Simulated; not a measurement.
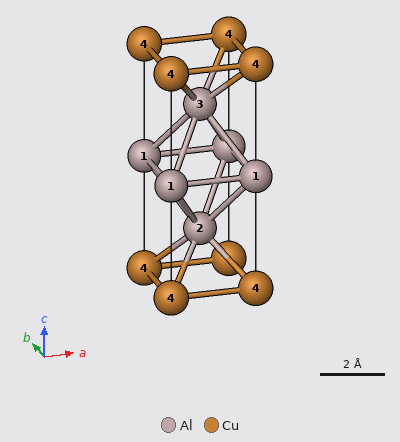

**Figure 1.** The input geometry (ball-and-stick view of the cell of the calculation, seen at an oblique angle; atoms are numbered from 1 in the order of the input). Near neighbours in the crystal (not all of them lie inside the picture): Al has 12 Al at 2.81 to 2.90 Å; Al has 8 Al at 2.81 to 2.90 Å and 4 Cu at 2.61 Å; Cu has 8 Al at 2.61 Å and 4 Cu at 2.81 Å.

Run report: Al$_{3}$Cu, geometry relaxation

The run: geometry relaxation of Al$_{3}$Cu (P4/mmm, 4 atoms in the cell). Method and program: DFT PBE, scalar-relativistic, plane waves, PAW, no spin polarisation.

The structure derives from a Materials Project entry. It belongs to a series of runs on one base structure; here: uniaxial strain along c, a, b and atoms relaxed: -1.0 %. Figures and captions count atoms from 1; the log counts them from 0 in places.

## Output
```
Engine: dft, x86_64-unknown-linux-gnu
Pseudopotentials: kind: paw
Pseudopotential: Al, paw, valence charge 3, recommended cutoff 420 eV (normal), Al.paw
Pseudopotential: Cu, paw, valence charge 19, recommended cutoff 420 eV (normal), Cu.paw
Functional definition: PBE
  parameter kappa = 0.804
  parameter beta = 0.06672455060314922
  exchange = pbe_x(kappa = kappa, mu = beta*pi^2/3)
  correlation = pbe_c(beta = beta)
Crystal: 4 atoms, lattice volume = 60.002 Å³
Basis set: ecut = 420 eV, 1205 PW (Γ), exchange–correlation on 40×40×108 points (8 copies of the dense FFT grid, shifted against one another)
Bands: 18, of which v1, the nominal top of the filled ones, is band 14 counted from 1 (13 counted from 0)
Symmetry: 16 space group operations
Space group: P4/mmm (ITA 123), of the structure as read, at distance tolerance 3.9e-5 Å
k-points: 275 of 2592
Non-local potential: Al, projectors of the file, l = 0: 2, l = 1: 2, l = 2: 1
Non-local potential: Cu, projectors of the file, l = 0: 3, l = 1: 2, l = 2: 3, l = 3: 1
PAW form: soft (Blöchl's): semilocal exchange-correlation on the pseudo side does not see the compensation charge
PAW one-centre angular grid: Al, 110 points (default); XC on 64 Gauss nodes
PAW one-centre angular grid: Cu, 590 points (default); XC on 64 Gauss nodes
Initial density: superposition of atomic densities (neutral atoms: chi_scale 0, normalization atom), corrected by the library's trained network
Initial wavefunctions: pseudopotential atomic-orbital guess
Functional: x = pbe(κ = 0.804, μ = 0.2195149727645171), c = pbe(β = 0.06672455060314922)
SCF iter   1: F=—  HF=-8238.066115 eV  |F-HF|=—  |Δ(HF+E_count)|=         —  Δρ=1.44e-3  dr2=3.52e-3  ethr=1.77e-3  ⟨swp⟩=6.1  Hψ=26621  notcnv=0
preconditioner: auto → Kerker (q_TF=auto, 2.403 Å⁻¹)  [metal: Δε(μ)=0.007 eV  Ē_g=7.133 eV  σ=0.100 eV  W_gap=0.04  n_scr=16 (ndim 8)  ℏωp=21.4 eV  f_vac=0.000  D(μ)=1.20/eV (n_scr^D=4)]
SCF iter   2: F=—  HF=-8238.065918 eV  |F-HF|=—  |Δ(HF+E_count)|=   1.98e-4  Δρ=9.05e-4  dr2=1.69e-3  ethr=1.26e-5  ⟨swp⟩=1.5  Hψ=7374  notcnv=0
SCF iter   3: F=—  HF=-8238.065727 eV  |F-HF|=—  |Δ(HF+E_count)|=   1.91e-4  Δρ=1.46e-4  dr2=1.24e-5  ethr=6.03e-6  ⟨swp⟩=1.9  Hψ=5385  notcnv=0
SCF iter   4: F=—  HF=-8238.065961 eV  |F-HF|=—  |Δ(HF+E_count)|=   2.34e-4  Δρ=1.83e-4  dr2=1.58e-5  ethr=4.44e-8  ⟨swp⟩=2.0  Hψ=8732  notcnv=0
SCF iter   5: F=—  HF=-8238.065959 eV  |F-HF|=—  |Δ(HF+E_count)|=   1.55e-6  Δρ=2.45e-5  dr2=6.49e-7  ethr=4.44e-8  ⟨swp⟩=2.1  Hψ=6512  notcnv=0
SCF iter   6: F=—  HF=-8238.065959 eV  |F-HF|=—  |Δ(HF+E_count)|=   6.47e-8  Δρ=1.43e-5  dr2=1.35e-7  ethr=3.57e-10  ⟨swp⟩=9.1  Hψ=32813  notcnv=0
SCF iter   7: F=-8238.065959 eV  HF=-8238.065959 eV  |F-HF|=1.86e-8  |Δ(HF+E_count)|=   1.04e-8  Δρ=6.50e-6  dr2=2.10e-8  ethr=3.57e-10  ⟨swp⟩=6.5  Hψ=25369  notcnv=0
SCF 1 converged in 7 iterations: F = -8238.065959 eV  dr2 = 2.10e-8
  greatest PAW one-centre occupation: 1.000 electrons in one spin orbital (limit 2), on the Cu atom at site 3 (counted from 0), in its partial waves of l = 0
relax step   1: F+E_penalty+E_count = -8238.06595931 eV  Δ(F+E_penalty+E_count) = +0.000e0 eV  max|allowed force component| = 3.417e-2 eV/Å  Δτ_max = 0.0000 Å  P = +0.476 GPa  Ω = 60.002 Å³  fix = [c, alpha, beta, gamma]  reactions: c +1.522 GPa  (7 SCF iters, dr2 threshold 1.00e-7 eV, accepted)
Crystal: 4 atoms, lattice volume = 59.919 Å³
Initial density: handed on by an earlier stage of this run
Initial wavefunctions: those handed on with the density
iter 1 solved again at ethr=2.30e-6 eV; its pass at ethr=3.10e-3 eV (dr2=6.44e-4 eV) is discarded
SCF iter   1: F=—  HF=-8238.066042 eV  |F-HF|=—  |Δ(HF+E_count)|=         —  Δρ=4.55e-4  dr2=6.44e-4  ethr=2.30e-6  ⟨swp⟩=1.0  Hψ=23580  notcnv=0
preconditioner: auto → Kerker (q_TF=auto, 2.403 Å⁻¹)  [metal: Δε(μ)=0.010 eV  Ē_g=7.123 eV  σ=0.100 eV  W_gap=0.06  n_scr=16 (ndim 8)  ℏωp=21.5 eV  f_vac=0.000  D(μ)=1.20/eV (n_scr^D=4)]
SCF iter   2: F=—  HF=-8238.065998 eV  |F-HF|=—  |Δ(HF+E_count)|=   4.34e-5  Δρ=1.98e-4  dr2=2.37e-4  ethr=2.30e-6  ⟨swp⟩=1.0  Hψ=4951  notcnv=0
SCF iter   3: F=—  HF=-8238.065974 eV  |F-HF|=—  |Δ(HF+E_count)|=   2.46e-5  Δρ=2.99e-4  dr2=6.78e-5  ethr=8.45e-7  ⟨swp⟩=2.5  Hψ=6900  notcnv=0
SCF iter   4: F=—  HF=-8238.066196 eV  |F-HF|=—  |Δ(HF+E_count)|=   2.22e-4  Δρ=3.24e-5  dr2=5.33e-7  ethr=2.42e-7  ⟨swp⟩=2.1  Hψ=6579  notcnv=0
iter 5 did not close the SCF: its close was put off for the readings that it lacked (scf_convergence_deferred on its scf_iter line)
SCF iter   5: F=-8238.066196 eV  HF=-8238.066196 eV  |F-HF|=1.08e-9  |Δ(HF+E_count)|=   1.07e-7  Δρ=3.87e-6  dr2=1.02e-8  ethr=1.90e-9  ⟨swp⟩=2.3  Hψ=7403  notcnv=0
SCF iter   6: F=-8238.066196 eV  HF=-8238.066196 eV  |F-HF|=7.35e-10  |Δ(HF+E_count)|=   7.19e-9  Δρ=1.68e-6  dr2=1.99e-9  ethr=3.63e-11  ⟨swp⟩=4.8  Hψ=26200  notcnv=0
SCF 2 converged in 6 iterations: F = -8238.066196 eV  dr2 = 1.99e-9
relax step   2: F+E_penalty+E_count = -8238.06619619 eV  Δ(F+E_penalty+E_count) = -2.369e-4 eV  max|allowed force component| = 7.156e-3 eV/Å  Δτ_max = 0.0049 Å  P = +0.565 GPa  Ω = 59.919 Å³  energy of the carried Pulay correction = +3.815e-5 eV  fix = [c, alpha, beta, gamma]  reactions: c +1.580 GPa  (6 SCF iters, dr2 threshold 7.30e-8 eV, accepted)
Crystal: 4 atoms, lattice volume = 59.943 Å³
iter 1 solved again at ethr=5.15e-8 eV; its pass at ethr=3.10e-3 eV (dr2=1.44e-5 eV) is discarded
SCF iter   1: F=—  HF=-8238.065966 eV  |F-HF|=—  |Δ(HF+E_count)|=         —  Δρ=1.73e-4  dr2=1.45e-5  ethr=5.15e-8  ⟨swp⟩=1.4  Hψ=23732  notcnv=0
preconditioner: auto → Kerker (q_TF=auto, 2.403 Å⁻¹)  [metal: Δε(μ)=0.011 eV  Ē_g=7.127 eV  σ=0.100 eV  W_gap=0.06  n_scr=16 (ndim 8)  ℏωp=21.4 eV  f_vac=0.000  D(μ)=1.20/eV (n_scr^D=4)]
SCF iter   2: F=—  HF=-8238.066200 eV  |F-HF|=—  |Δ(HF+E_count)|=   2.33e-4  Δρ=3.41e-5  dr2=3.26e-6  ethr=5.15e-8  ⟨swp⟩=2.1  Hψ=6554  notcnv=0
SCF iter   3: F=—  HF=-8238.066197 eV  |F-HF|=—  |Δ(HF+E_count)|=   2.81e-6  Δρ=2.64e-5  dr2=1.42e-6  ethr=1.17e-8  ⟨swp⟩=1.2  Hψ=5484  notcnv=0
SCF iter   4: F=—  HF=-8238.066197 eV  |F-HF|=—  |Δ(HF+E_count)|=   2.19e-7  Δρ=1.26e-5  dr2=2.21e-7  ethr=5.08e-9  ⟨swp⟩=2.1  Hψ=6395  notcnv=0
iter 5 did not close the SCF: its close was put off for the readings that it lacked (scf_convergence_deferred on its scf_iter line)
SCF iter   5: F=-8238.066197 eV  HF=-8238.066197 eV  |F-HF|=1.74e-9  |Δ(HF+E_count)|=   2.62e-8  Δρ=9.69e-7  dr2=1.59e-9  ethr=7.89e-10  ⟨swp⟩=1.8  Hψ=5342  notcnv=0
SCF iter   6: F=-8238.066197 eV  HF=-8238.066197 eV  |F-HF|=2.73e-11  |Δ(HF+E_count)|=   1.58e-9  Δρ=2.95e-7  dr2=3.45e-11  ethr=5.67e-12  ⟨swp⟩=4.0  Hψ=24240  notcnv=0
SCF 3 converged in 6 iterations: F = -8238.066197 eV  dr2 = 3.45e-11
relax step   3: F+E_penalty+E_count = -8238.06619657 eV  Δ(F+E_penalty+E_count) = -3.865e-7 eV  max|allowed force component| = 9.824e-5 eV/Å  Δτ_max = 0.0010 Å  P = +0.516 GPa  Ω = 59.943 Å³  energy of the carried Pulay correction = +2.709e-5 eV  fix = [c, alpha, beta, gamma]  reactions: c +1.550 GPa  (6 SCF iters, dr2 threshold 8.14e-9 eV, accepted)
Initial wavefunctions: pseudopotential atomic-orbital guess (no wavefunctions were taken with the density)
iter 1 solved again at ethr=3.84e-8 eV; its pass at ethr=3.10e-3 eV (dr2=1.08e-5 eV) is discarded
SCF iter   1: F=—  HF=-8238.065935 eV  |F-HF|=—  |Δ(HF+E_count)|=         —  Δρ=2.60e-6  dr2=2.16e-9  ethr=3.84e-8  ⟨swp⟩=3.0  Hψ=39304  notcnv=0
preconditioner: auto → Kerker (q_TF=auto, 2.403 Å⁻¹)  [metal: Δε(μ)=0.011 eV  Ē_g=7.126 eV  σ=0.100 eV  W_gap=0.06  n_scr=16 (ndim 8)  ℏωp=21.4 eV  f_vac=0.000  D(μ)=1.20/eV (n_scr^D=4)]
SCF iter   2: F=—  HF=-8238.066170 eV  |F-HF|=—  |Δ(HF+E_count)|=   2.35e-4  Δρ=1.25e-6  dr2=6.22e-10  ethr=7.70e-12  ⟨swp⟩=2.9  Hψ=10005  notcnv=0
SCF iter   3: F=—  HF=-8238.066170 eV  |F-HF|=—  |Δ(HF+E_count)|=  1.15e-10  Δρ=7.58e-7  dr2=1.71e-10  ethr=2.22e-12  ⟨swp⟩=1.8  Hψ=6271  notcnv=0
SCF iter   4: F=—  HF=-8238.066170 eV  |F-HF|=—  |Δ(HF+E_count)|=  1.49e-10  Δρ=3.96e-7  dr2=9.31e-11  ethr=1.00e-12  ⟨swp⟩=1.0  Hψ=4950  notcnv=0
SCF iter   5: F=—  HF=-8238.066170 eV  |F-HF|=—  |Δ(HF+E_count)|=  5.46e-12  Δρ=7.65e-8  dr2=5.96e-12  ethr=1.00e-12  ⟨swp⟩=1.0  Hψ=4950  notcnv=0
SCF iter   6: F=-8238.066170 eV  HF=-8238.066170 eV  |F-HF|=3.64e-12  |Δ(HF+E_count)|=  1.82e-12  Δρ=3.93e-8  dr2=8.15e-13  ethr=1.00e-12  ⟨swp⟩=4.1  Hψ=16743  notcnv=0
SCF 4 converged in 6 iterations: F = -8238.066170 eV  dr2 = 8.15e-13
relax step   4: F+E_penalty+E_count = -8238.06616954 eV  Δ(F+E_penalty+E_count) = +2.703e-5 eV  max|allowed force component| = 9.936e-5 eV/Å  Δτ_max = 0.0000 Å  P = +0.515 GPa  Ω = 59.943 Å³  fix = [c, alpha, beta, gamma]  reactions: c +1.547 GPa  stress off target by 4.54e-4 GPa on what of the cell is left free  SCF on the basis re-selected at this cell (its energy is not comparable with the rows above)  (6 SCF iters)
```

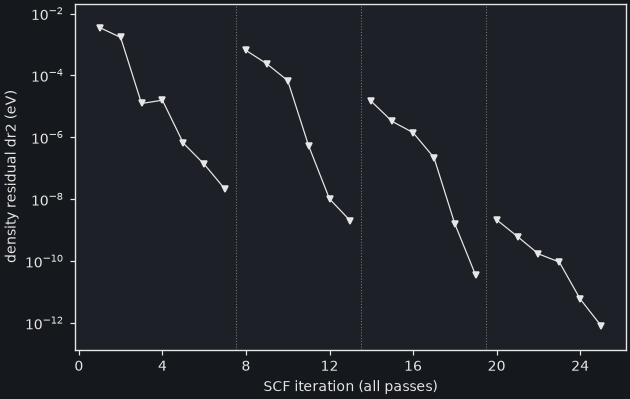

**Figure 2.** Convergence of the self-consistent field: density residual dr2 against the SCF iteration. The dotted lines part the SCF passes of the relaxation: geometry steps, rejected trials and re-solves on a re-selected basis. The passes take 7, 6, 6 and 6 iterations.

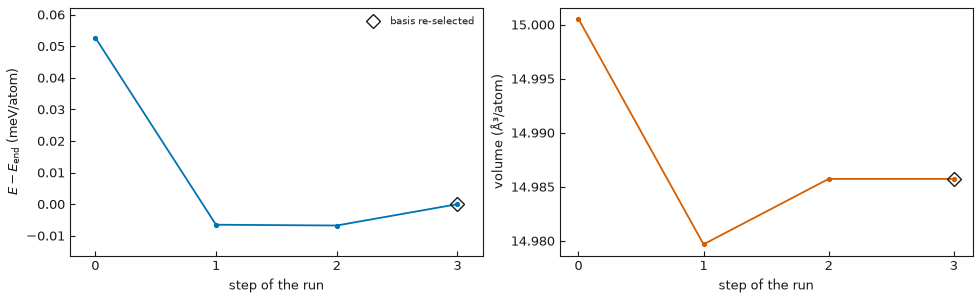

**Figure 3.** Progress of the relaxation, step by step (the first geometry is step 0 here and step 1 in the log). The energy falls by 0.1 meV per atom in 2 geometry steps. The largest force component goes from 0.034 to under 0.0001 eV/Å. Pressure: 0.48 GPa at the start and 0.52 GPa at the end. The largest moves relative to the cell, 0.006 Å, are those of Al2 and Al3. Cu stays in place. Cell: a = b 2.810 → 2.809 Å (0.0 %), c stays at 7.599 Å. Volume −0.1 %. Among the contacts that change: Al1–Al2 2.896 → 2.891 Å. The space group stays P4/mmm (No. 123). A last SCF at the same geometry on a re-selected plane-wave basis shifts the energy by +0.0 meV per atom. (Atoms are counted from 1 in the order of the input.)

```
basis re-selected at this cell: Δ(F+E_penalty+E_count) = +2.703e-5 eV, ΔP = -0.000 GPa vs the last step (what re-selecting the basis moved, of the pressure what is left beyond the Pulay correction that the steps carried, after the strain that the cell walked since its last selection, with what the two solves' SCF thresholds leave and, on support functions, any second-order correction that the steps lacked; it is no measure of the basis error at this ecutwfc). This SCF's stress stands 4.54e-4 GPa from its target on what of the cell is left free (relax.cell.stress_tol is 1.50e-2 GPa) and its largest allowed force component is 9.94e-5 eV/Å (relax.f_tol is 8.00e-3 eV/Å): within both
SCF converged after 6 iterations
Free energy (F): -8238.066170 eV
Harris-Foulkes:  -8238.066170 eV  (|F-HF|=3.64e-12)
Internal energy: -8238.060162 eV  (E = F + TS)
E sigma→0 (E₀):  -8238.063166 eV
Entropy (-TS):   -0.006008 eV (-1.502 meV/atom)
Fermi energy:    10.011089 eV
--- Per-component energies (eV) ---
  E_band       = -455.533793
  E_kinetic    = 369.112851
  E_local      = -7512.434327  (includes V_loc(G=0)·N_el)
  E_nonlocal   = 417.497434
  E_hartree    = 3466.181082
  E_xc         = -209.687061
  E_vxc        = -203.700640  (∫ρ·V_xc dr)
  E_paw        = -3062.460548  (= ΣΔE_a)
  E_vpaw       = -458.371630  (= ΣTr[D̂ρ^β])
  E_aug_tail   = 0.000282  (compensation charges beyond the density's cutoff)
  E_ewald      = -1706.269875
  E_smearing   = -0.006008  (= −TS)
  E_closure    = 0.000000  (closes the sum)
  Σ components = -8238.066170   (vs F -8238.066170, Δ=0.00e0)
--- Forces (eV/Å), atoms counted from 1 ---
  atom   1  Al    -0.00000000     0.00000000     0.00000000
  atom   2  Al    -0.00000000     0.00000000    -0.00009936
  atom   3  Al     0.00000000     0.00000000     0.00009936
  atom   4  Cu     0.00000000     0.00000000     0.00000000
  max |Σ_I F_I| component: 8.67e-19 eV/Å
--- Stress (GPa, compression-positive) ---
       -0.000454       0.000000       0.000000
        0.000000      -0.000454       0.000000
        0.000000       0.000000       1.546994
  P = ⅓ Tr σ = 0.5154 GPa (5.154 kbar)
--- Band table (eV; the first three rows and the last of 275) ---
  k-point 0: bands = ["-103.5217", "-60.9229", "-60.8537", "-60.8537", "-1.0505", "1.3434", "1.6714", "5.6601", "5.7491", "6.5134", "6.5134", "6.8860", "8.3433", "10.6427", "16.2360", "16.4171", "16.4171", "17.8081"]
  k-point 1: bands = ["-103.5217", "-60.9229", "-60.8537", "-60.8537", "-1.0101", "0.8991", "2.1838", "5.6601", "5.7075", "6.5133", "6.5133", "6.8860", "7.9316", "11.1620", "16.2351", "16.4557", "16.4557", "17.7932"]
  k-point 2: bands = ["-103.5217", "-60.9229", "-60.8537", "-60.8537", "-0.8893", "0.3955", "2.8879", "5.5380", "5.6601", "6.5133", "6.5133", "6.8860", "7.2395", "12.2186", "16.2331", "16.5708", "16.5708", "17.7589"]
  k-point 274: bands = ["-103.5195", "-60.9199", "-60.8700", "-60.8700", "4.8036", "5.4842", "5.4842", "6.2960", "7.2502", "8.2168", "8.2168", "8.3430", "8.3430", "9.4008", "9.4165", "10.6235", "11.4821", "13.2987"]
--- Relaxed structure (3 steps of the walk, 3 accepted, 1 SCFs on fresh bases) ---
  F+E_penalty+E_count = -8238.06616954 eV   max|allowed force component| = 9.936e-5 eV/Å   (the final SCF, on the basis selected at the relaxed cell)
  cell:  # Å, volume = 59.9429 Å³
    - [2.808597887695342, 4.100844425126837e-129, -8.561048680524061e-112]
    - [4.100844425126837e-129, 2.808597887695342, 8.684762334560656e-130]
    - [-2.3151628344843212e-111, 2.3486186953995102e-129, 7.5990406846]
  atoms:
    - { symbol: Al, position: [-1.1758222165424778e-33, -3.631082173065996e-36, 0.49999999999999994] }
    - { symbol: Al, position: [0.49999999999999994, 0.49999999999999994, 0.22355759937061875] }
    - { symbol: Al, position: [0.49999999999999994, 0.49999999999999994, 0.7764424006293812] }
    - { symbol: Cu, position: [4.113288212339402e-34, 1.5227118790276755e-36, 2.8535237998731014e-20] }
```

## Trajectory as extended XYZ (Å, eV, eV/Å), 4 frames, from step=1 to step=4
```
4
Lattice="2.8100 0.0000 0.0000 0.0000 2.8100 0.0000 0.0000 0.0000 7.5990" Properties=species:S:1:pos:R:3:forces:R:3 step=1 energy=-8238.06596 pressure_GPa=0.48
Al    0.0000    0.0000    3.7995    0.0000   0.0000   0.0000
Al    1.4050    1.4050    1.6929    0.0000   0.0000   0.0342
Al    1.4050    1.4050    5.9061    0.0000   0.0000  -0.0342
Cu    0.0000    0.0000    0.0000    0.0000   0.0000   0.0000
4
Lattice="2.8080 0.0000 0.0000 0.0000 2.8080 0.0000 0.0000 0.0000 7.5990" Properties=species:S:1:pos:R:3:forces:R:3 step=2 energy=-8238.06620 pressure_GPa=0.56
Al    0.0000    0.0000    3.7995    0.0000   0.0000   0.0000
Al    1.4040    1.4040    1.6978    0.0000   0.0000   0.0072
Al    1.4040    1.4040    5.9012    0.0000   0.0000  -0.0072
Cu    0.0000    0.0000    0.0000    0.0000   0.0000   0.0000
4
Lattice="2.8086 0.0000 0.0000 0.0000 2.8086 0.0000 0.0000 0.0000 7.5990" Properties=species:S:1:pos:R:3:forces:R:3 step=3 energy=-8238.06620 pressure_GPa=0.52
Al    0.0000    0.0000    3.7995    0.0000   0.0000   0.0000
Al    1.4043    1.4043    1.6988    0.0000   0.0000  -0.0001
Al    1.4043    1.4043    5.9002    0.0000   0.0000   0.0001
Cu    0.0000    0.0000    0.0000    0.0000   0.0000   0.0000
4
Lattice="2.8086 0.0000 0.0000 0.0000 2.8086 0.0000 0.0000 0.0000 7.5990" Properties=species:S:1:pos:R:3:forces:R:3 step=4 energy=-8238.06617 pressure_GPa=0.52
Al    0.0000    0.0000    3.7995    0.0000   0.0000   0.0000
Al    1.4043    1.4043    1.6988    0.0000   0.0000  -0.0001
Al    1.4043    1.4043    5.9002    0.0000   0.0000   0.0001
Cu    0.0000    0.0000    0.0000    0.0000   0.0000   0.0000
```

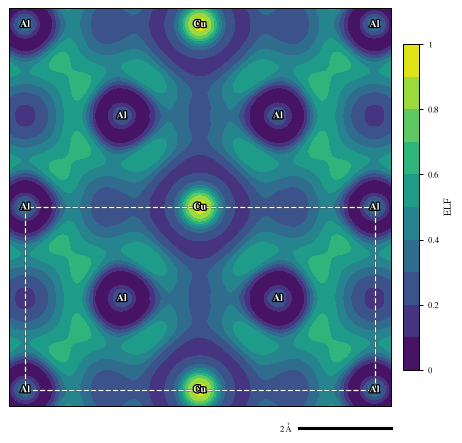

**Figure 4.** Electron localisation function on the (11̄0) plane of the conventional cell. The section cuts through Al and Cu sites. Al–Al (2.89 Å): the ELF is about 0.60 at the midpoint, which marks metallic bonding. The strong features right at Cu lie inside the PAW spheres (semicore, d or f shells) and say nothing about bonding. The plotted fields are those of the smooth pseudo-waves, so they aren't physical inside the PAW spheres.

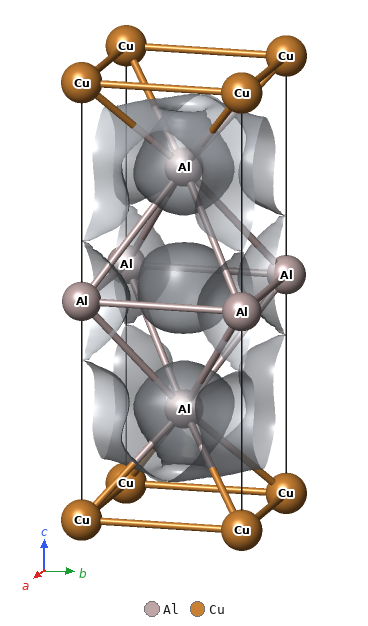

**Figure 5.** Isosurface of the electron localisation function at 0.45 (grey), seen slightly off an axis. Core shells and regions of very low density are left out. Sticks mark near contacts. The outline is the cell set on symmetry axes. The ELF exceeds this value in sheets that run through the cell in two directions, counted in one cell of 4 atoms. Al–Al (2.81 Å): the ELF is about 0.65 at the midpoint, as expected for nearly free electrons, as in a simple metal.

This output came from the following input.

## Input file
```yaml
crystal:
  lattice:
    - [2.8099862462, 0.0, 0.0]
    - [0.0, 2.8099862462, 0.0]
    - [0.0, 0.0, 7.5990406846]
  atoms:
    - { symbol: Al, position: [0.0, 0.0, 0.5] }
    - { symbol: Al, position: [0.5, 0.5, 0.2227835995] }
    - { symbol: Al, position: [0.5, 0.5, 0.7772164005] }
    - { symbol: Cu, position: [0.0, 0.0, 0.0] }
basis:
  ecutwfc: 420
kpoints:
  mp_grid: { grid: [18, 18, 8] }
hamiltonian:
  xc: pbe
scf:
  occupations: { method: gaussian, width: 0.1 }
output:
  forces: true
  stress: true
  eigenvalues: true
  write_density: true
  write_potential: true
  elf: true
  volumetric_format: npy
relax:
  adjacent_minimum: "off"
  f_tol: 0.008
  max_steps: 40
  cell: { stress_tol: 0.015, fix: [c, angles] }
```

Launched with:
```bash
dft run input.yaml --threads 1 --pin off --max-ram 2560MiB --backend cpu --events-out ev --progress --plain --runs-dir out
```

## Summary

```json
{"quantity": "outcome", "value": "converged"}
{"quantity": "space group (tolerance 0.01 Å)", "value": "P4/mmm (123)"}
{"quantity": "electrons treated", "value": "28"}
{"quantity": "free energy", "value": "−8238.0662 eV"}
{"quantity": "Fermi energy", "value": "10.011 eV"}
{"quantity": "gap on the k-point mesh", "value": "none (metallic)"}
{"quantity": "pressure", "value": "0.52 GPa"}
{"quantity": "final volume", "value": "59.94 Å³"}
{"quantity": "largest force (length of the vector) at the end", "value": "under 0.001 eV/Å"}
{"quantity": "final cell", "value": "a = 2.809 Å, b = 2.809 Å, c = 7.599 Å, α = 90.00°, β = 90.00°, γ = 90.00°"}
{"quantity": "hardware", "value": "1 thread of Intel Xeon (Granite Rapids), 32 GiB of memory available, shared host"}
{"quantity": "wall time", "value": "33 s"}
{"quantity": "peak memory", "value": "0.58 GiB"}
```
